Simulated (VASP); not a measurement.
# Single-point calculation of Ti₃AlN

Ti₃AlN (Pm-3m, 5 atoms in the cell), computed with Kohn-Sham DFT of a periodic cell, RPBE, VASP PAW PBE potentials, recommended, no spin polarisation (VASP 6.6.1).

The structure derives from a Materials Project entry.

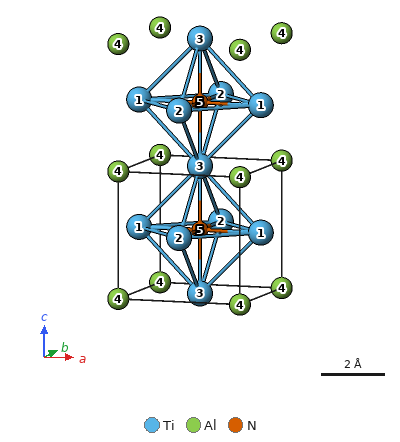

Fig. 1: The structure as given in the input (ball-and-stick view of the cell of the calculation, repeated 1 × 1 × 2, seen slightly off an axis; atoms are numbered from 1 in the order of the input).

INCAR
```
ENCUT = 520.000000
SIGMA = 0.100000
EDIFF = 1.00e-07
ALGO = Normal
GGA = RP
PREC = Accurate
ISIF = 2
ISMEAR = 0
NELM = 80
LASPH = .TRUE.
LCHARG = .TRUE.
LELF = .TRUE.
LVHAR = .TRUE.
LWAVE = .FALSE.
LREAL = .FALSE.
```

KPOINTS
```
KPOINTS created by Atomic Simulation Environment
0
Gamma
7 7 7
0 0 0
```

POSCAR
```
Ti Al N 
 1.0000000000000000
     4.1170085900000002    0.0000000000000000    0.0000000000000000
     0.0000000000000000    4.1170085900000002    0.0000000000000000
     0.0000000000000000    0.0000000000000000    4.1170085900000002
 Ti  Al  N  
   3   1   1
Cartesian
  0.0000000000000000  2.0585042950000001  2.0585042950000001
  2.0585042950000001  0.0000000000000000  2.0585042950000001
  2.0585042950000001  2.0585042950000001  0.0000000000000000
  0.0000000000000000  0.0000000000000000  0.0000000000000000
  2.0585042950000001  2.0585042950000001  2.0585042950000001
```

Run on 1 thread of Intel Xeon @ 2.90GHz (Ice Lake), 128 GiB of memory available, shared host.

Launch command:
```bash
python run.py
```

OSZICAR
```
N       E                     dE             d eps       ncg     rms          rms(c)
DAV:   1     0.550223170964E+03    0.55022E+03   -0.22736E+04  1056   0.198E+03
DAV:   2     0.392823639463E+02   -0.51094E+03   -0.50421E+03  1040   0.576E+02
DAV:   3    -0.384289611644E+02   -0.77711E+02   -0.76783E+02  1770   0.186E+02
DAV:   4    -0.459935876313E+02   -0.75646E+01   -0.73463E+01  1536   0.515E+01
DAV:   5    -0.464115616486E+02   -0.41797E+00   -0.41681E+00  1612   0.118E+01    0.228E+01
DAV:   6    -0.382938251016E+02    0.81177E+01   -0.63347E+01  1466   0.624E+01    0.707E+00
DAV:   7    -0.382983959375E+02   -0.45708E-02   -0.56294E+00  1320   0.154E+01    0.431E+00
DAV:   8    -0.383147760064E+02   -0.16380E-01   -0.77114E-01  1524   0.482E+00    0.146E+00
DAV:   9    -0.383080046067E+02    0.67714E-02   -0.41656E-01  1576   0.312E+00    0.962E-01
DAV:  10    -0.383020318008E+02    0.59728E-02   -0.58778E-02  1428   0.150E+00    0.376E-01
DAV:  11    -0.383017342045E+02    0.29760E-03   -0.74591E-03  1606   0.582E-01    0.733E-02
DAV:  12    -0.383017630445E+02   -0.28840E-04   -0.44326E-04  1464   0.137E-01    0.159E-02
DAV:  13    -0.383017662081E+02   -0.31635E-05   -0.42059E-05  1602   0.403E-02    0.838E-03
DAV:  14    -0.383017667465E+02   -0.53843E-06   -0.17951E-05  1618   0.353E-02    0.306E-03
DAV:  15    -0.383017667142E+02    0.32313E-07   -0.22927E-06  1356   0.112E-02    0.797E-04
DAV:  16    -0.383017668828E+02   -0.16860E-06   -0.69843E-08   680   0.240E-03    0.473E-04
DAV:  17    -0.383017668953E+02   -0.12552E-07   -0.27648E-08   640   0.154E-03
   1 F= -.38301767E+02 E0= -.38291286E+02  d E =-.209627E-01
```

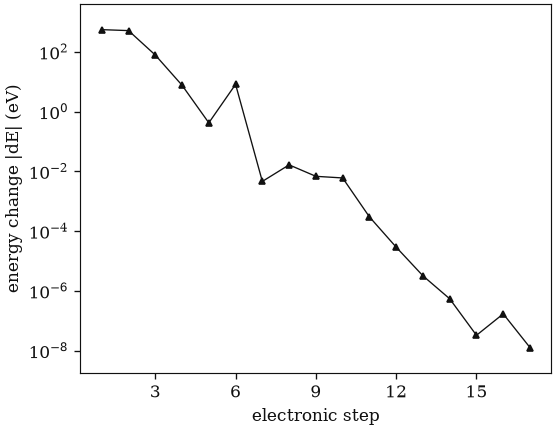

Fig. 2: Convergence of the self-consistent field: energy change |dE| against the electronic step. It takes 17 electronic steps. The density is held fixed in the first few steps, and dE rises again when its update begins.

Results in brief

```csv
quantity,value
outcome,converged
space group (tolerance 0.01 Å),Pm-3m (221)
electrons treated,44
free energy,−38.3018 eV
Fermi energy,9.300 eV
gap on the k-point mesh,none (metallic)
pressure,4.66 GPa
largest force (length of the vector),under 0.001 eV/Å
wall time,77 s
peak memory,0.19 GiB
```
